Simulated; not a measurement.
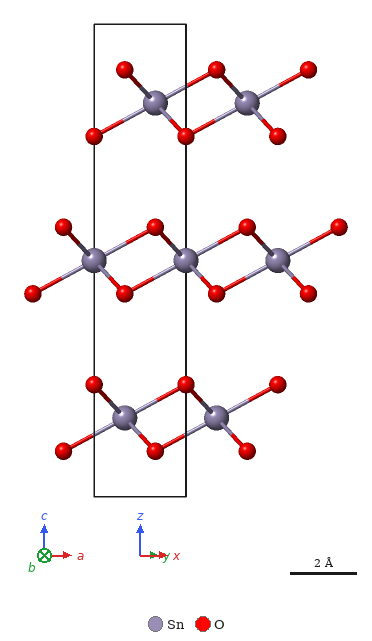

A crystal of SnO2 (R-3m): the ratio of the cell's length along z to its lengths across, counted as 1 for the reference, is changed at fixed volume (a c/a path), with the atoms kept at their fractional coordinates. x, y and z are the Cartesian axes of the input. The picture shows the reference cell. The picture is a ball-and-stick view of the conventional cell (3 times the calculation's cell), repeated 2 × 2 × 1 with one cell outlined, seen along the b axis. Lengths and directions refer to the drawn axes.

All numbers below come from DFT r2SCAN, scalar-relativistic, plane waves, PAW. (plane-wave cutoff 500 eV; k-point mesh 12 × 12 × 12; occupations gaussian; smearing width 0.05 eV; no spin polarisation). Energies (free energies at the smearing named) are counted from the cell as listed in its source, which wasn't relaxed.

```xyz
3
Lattice="1.6171 0.9336 4.8006 -1.6171 0.9336 4.8006 0.0000 -1.8673 4.8006" Properties=species:S:1:pos:R:3 pbc="T T T"
Sn    0.0000    0.0000    7.2009
O     0.0000    0.0000    3.4157
O     0.0000    0.0000   10.9861
```

> Give the energy at each point (the relative ratio: 0.80, 0.85, 0.92, 0.96, 1.00, 1.05, 1.10, 1.20, 1.30).

| axial ratio over its reference value | E − E(ref) (meV/atom) |
| --- | --- |
| 0.80 | 170.1 |
| 0.85 | 99.9 |
| 0.92 | 32.0 |
| 0.96 | 9.9 |
| 1.00 | 0.0 |
| 1.05 | 4.4 |
| 1.10 | 26.5 |
| 1.20 | 120.9 |
| 1.30 | 275.8 |

The lowest computed point lies at the relative ratio 1.00 (0.0 meV/atom). The unrelaxed reference is under a pressure of −7.2 GPa. The distortion keeps the space group R-3m. At the relative ratio 1.30 the cell of the drawing goes a 3.234 → 2.963 Å, b 3.234 → 2.963 Å, c 14.402 → 17.155 Å.

As a plot:

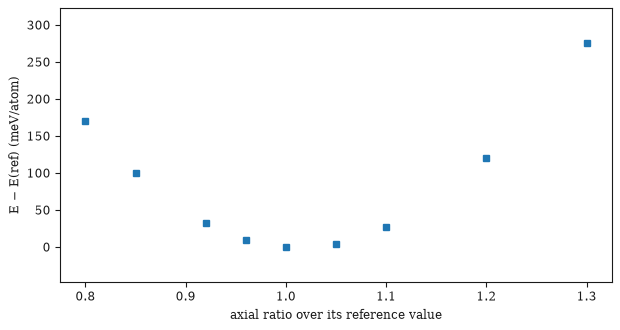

Cost: 9 of the runs behind this (r2SCAN single point; inputs of 3 atoms) took 11 to 18 s of wall time each (median 14 s), on one thread of Intel Xeon at 2.7 GHz. Launch command: `dft run input.yaml --threads 1 --pin off --max-ram 2560MiB --backend cpu --events-out ev --progress --plain --runs-dir out`. The hosts were shared with other jobs. The program was a development build.
